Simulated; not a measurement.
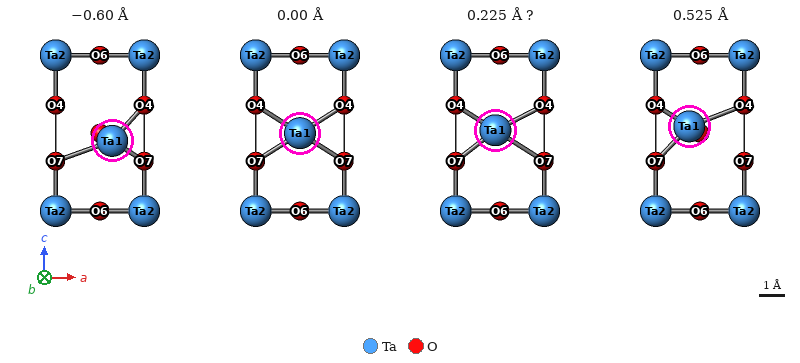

Energy scan for solid Ta₂O₅ (Pmmm), in which a Ta atom (one in each cell of 7 atoms) is moved towards the nearest copy of atom 4 (O) at 2.169 Å, all else fixed. Style: ball-and-stick. Shown: the cell of the calculation, along the b axis. The ringed atoms are those of the scanned coordinate.

These are results of an electronic-structure code, DFT r2SCAN, scalar-relativistic, plane waves, PAW, not measurements. Set-up: plane-wave cutoff 500 eV; k-point mesh 8 × 8 × 4; occupations gaussian; smearing width 0.05 eV; no spin polarisation. Energies (free energies at the smearing named) are counted from the relaxed crystal.

```json
{"displacement (Å)": "−0.600", "energy change (eV/cell)": "1.95"}
{"displacement (Å)": "−0.300", "energy change (eV/cell)": "−0.15"}
{"displacement (Å)": "0.000", "energy change (eV/cell)": "0.00"}
{"displacement (Å)": "0.075", "energy change (eV/cell)": "−0.02"}
{"displacement (Å)": "0.150", "energy change (eV/cell)": "−0.08"}
{"displacement (Å)": "0.225", "energy change (eV/cell)": "?"}
{"displacement (Å)": "0.375", "energy change (eV/cell)": "−0.05"}
{"displacement (Å)": "0.450", "energy change (eV/cell)": "0.26"}
{"displacement (Å)": "0.525", "energy change (eV/cell)": "0.88"}
```

One row is withheld. What is its energy?

A straight line between the two neighbours gives −0.07 eV/cell. A cubic through the four nearest rows (0.075, 0.150, 0.375, 0.450) gives, with Lagrange weights, (−0.3000)(−0.02) + (1.0000)(−0.08) + (0.5000)(−0.05) + (−0.2000)(0.26) = −0.15 eV/cell. The calculation gives −0.14 eV/cell, so the cubic is 0.01 eV/cell too low and the straight line 0.07 eV/cell too high, as the curve bends upwards here.

The whole profile:

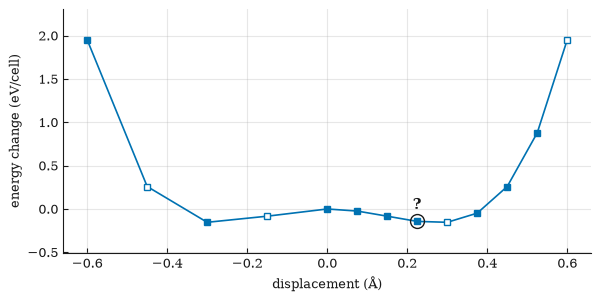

Time and hardware: 9 of the runs behind this (r2SCAN single point; inputs of 7 atoms) needed 9.7 to 29 s of wall time each (median 21 s), on 2 threads of Intel Xeon Platinum 8488C (Sapphire Rapids) or virtual AMD Turin (Zen 5). Launch command: `dft run input.yaml --threads 2 --pin off --max-ram 5120MiB --backend cpu --events-out ev --progress --plain --runs-dir out`. The hosts were shared with other jobs. The program was a development build.
